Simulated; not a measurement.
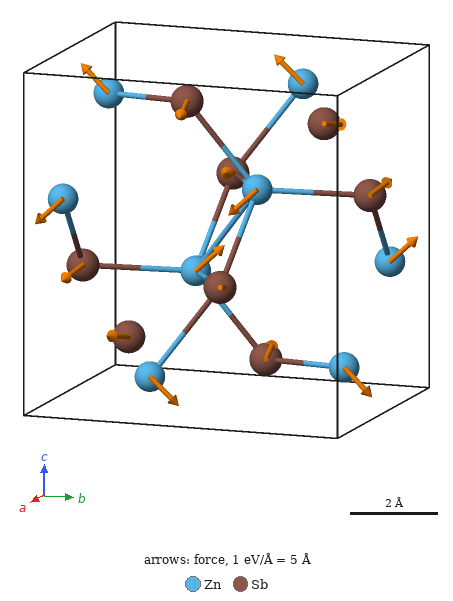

Starting geometry of a crystal of ZnSb (built on the database_61 type) with the computed forces as orange arrows. The picture is a ball-and-stick view of the cell of the calculation, seen slightly off an axis.

Case: structure reported for this formula (Pbca, No. 61).

These are results of DFT PBE, scalar-relativistic, plane waves, PAW, not measurements. (plane-wave cutoff 420 eV; k-point mesh 6 × 6 × 6; occupations gaussian; smearing width 0.02 eV; no spin polarisation; cell and atoms relaxed; force threshold 0.01 eV/Å; at most 80 steps)

Question: Is this structure relaxed? If not, where do the atoms go?

Answer: It isn't relaxed: the largest force vector, on Sb atoms, is 0.21 eV/Å. The final displacements follow the starting forces only in part (cosine between the two patterns 0.57). Over 5 accepted moves (7 points after the start) the energy falls by 7.2 meV per atom. The largest force component goes from 0.2 to 0.0022 eV/Å. Pressure: 1.79 GPa at the start and −0.01 GPa at the end. The line search rejected the trial step at point 1 of the run, counted from 0. The SCF was repeated once at an unchanged geometry on a basis and grid sized afresh for the cell, which shifted the energy by 0.3 meV per atom at most. The largest moves relative to the cell, 0.069 Å, are those of Zn atoms. Largest moves by element: Zn 0.069 Å, Sb 0.014 Å. The volume changes by +3.3 %, with a 6.218 → 6.283 Å (+1.0 %), b 7.741 → 7.816 Å (+1.0 %), c 8.115 → 8.216 Å (+1.2 %). Among the contacts that change: Zn–Zn 2.819 → 2.719 Å, Sb–Zn 2.638 → 2.688 Å, Sb–Zn 2.658 → 2.698 Å, Sb–Sb 2.811 → 2.842 Å. Bond angles that change, for instance: Sb–Zn–Sb 120.8° → 123.2°, Zn–Sb–Zn 59.2° → 56.8°, Zn–Sb–Zn 81.1° → 83.3°. The space group stays Pbca (No. 61).

Cost: the PBE cell relaxation behind this (16 atoms in its input) took 25 min of wall time on one thread of Intel Xeon Platinum 8488C (Sapphire Rapids), with a peak memory of 2.2 GiB. The command was `dft run input.yaml --threads 1 --pin off --max-ram 2560MiB --backend cpu --events-out ev --progress --plain --runs-dir out`. The host was shared, so the time is rough. The program was a development build.
